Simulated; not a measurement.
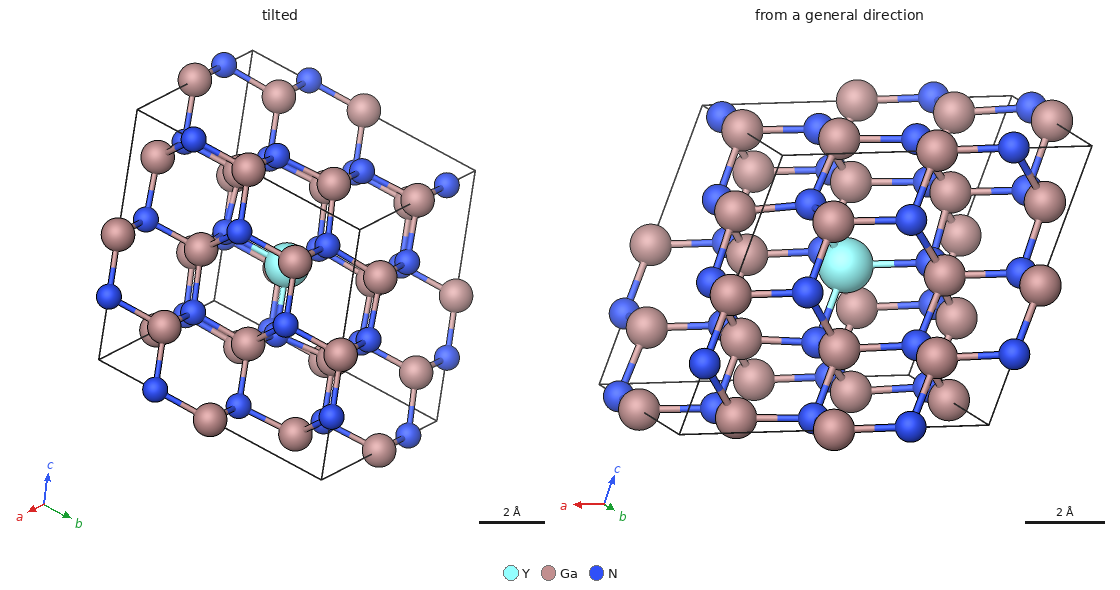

Shown here is a ball-and-stick view of the crystal, taken slightly off an axis and from a general direction. Lines trace the edges of the supercell. The host is GaN, in a cell of 32 sites, and the cell is neutral.

Q: Describe the defect.

A: Yttrium on a gallium site (a substitutional impurity). It is bonded to four N in a tetrahedral arrangement at about 2.2 Å.

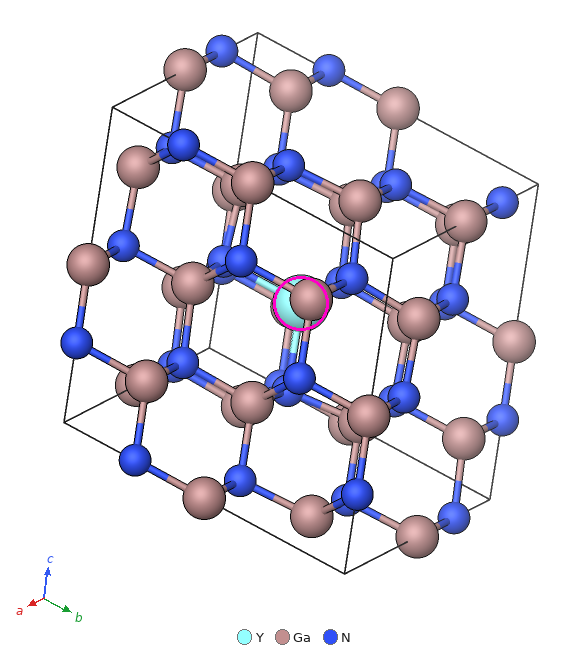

The same cell with a ring at the defect's site.

The atoms were relaxed in the host's cell with DFT PBE, scalar-relativistic, plane waves, PAW.

The PBE relaxation behind this (32 atoms in its input) took 22 s on 4 threads (processor not recorded). The program was a development build.
